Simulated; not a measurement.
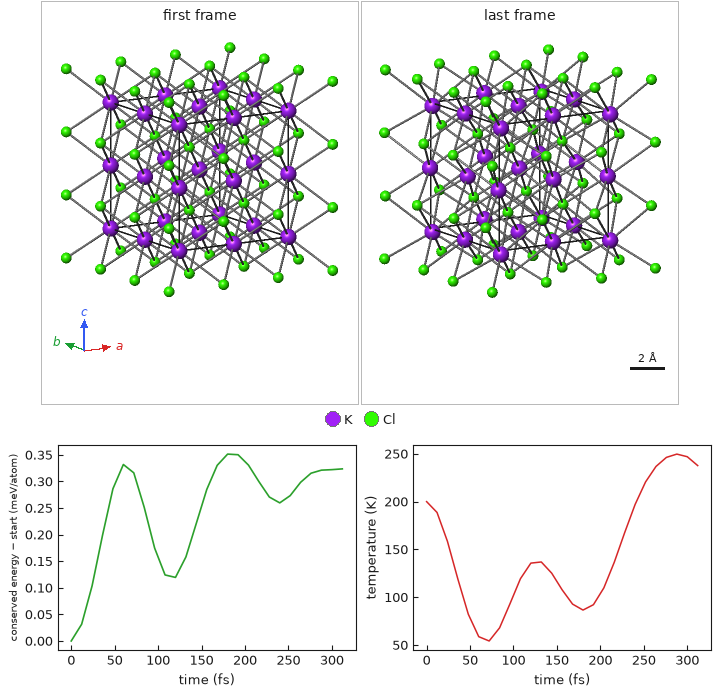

A Born-Oppenheimer molecular dynamics run of a 16-atom cell of KCl (set up in Pm-3m), 312 fs long. The picture is a ball-and-stick view of the simulation cell, seen from a free direction. Bonds to atoms that aren't drawn are left out.

Theory: DFT PBE, scalar-relativistic, plane waves, PAW. Set-up: plane-wave cutoff 420 eV; k-point mesh 2 × 2 × 2; Fermi-Dirac smearing 0.02 eV; Nosé-Hoover thermostat (NVT); set temperature 200 K; time step 12 fs.

Is this trajectory numerically sound?

The conserved quantity stays between 0 and 0.35 meV per atom of its start. A straight-line fit has a slope that amounts to +0.21 meV per atom over 312 fs (1.2 % of the mean kinetic energy), and the ripple about it is 1.0 % of the kinetic energy's fluctuation. With a drift under 2 % and a ripple under 7 %, the integration is accurate. The time step of 12 fs is long for the fastest vibrations here (lightest element chlorine). The mean temperature in the second half is 173 K (standard deviation 64 K). The potential energy still changes at the end, so equilibrium isn't shown. The potential energy in the second half lies on average 18.1 meV per atom above the first frame. The mean pressure there is 0.5 GPa.

The PBE dynamics run behind this (16 atoms in its input) took 87 s (wall time) on 4 threads of Arm Neoverse V1. Launch command: `dft run input.yaml --threads 4 --pin off --max-ram 5120MiB --backend cpu --events-out ev --progress --plain --runs-dir out`. The host was shared, and the program was a development build.
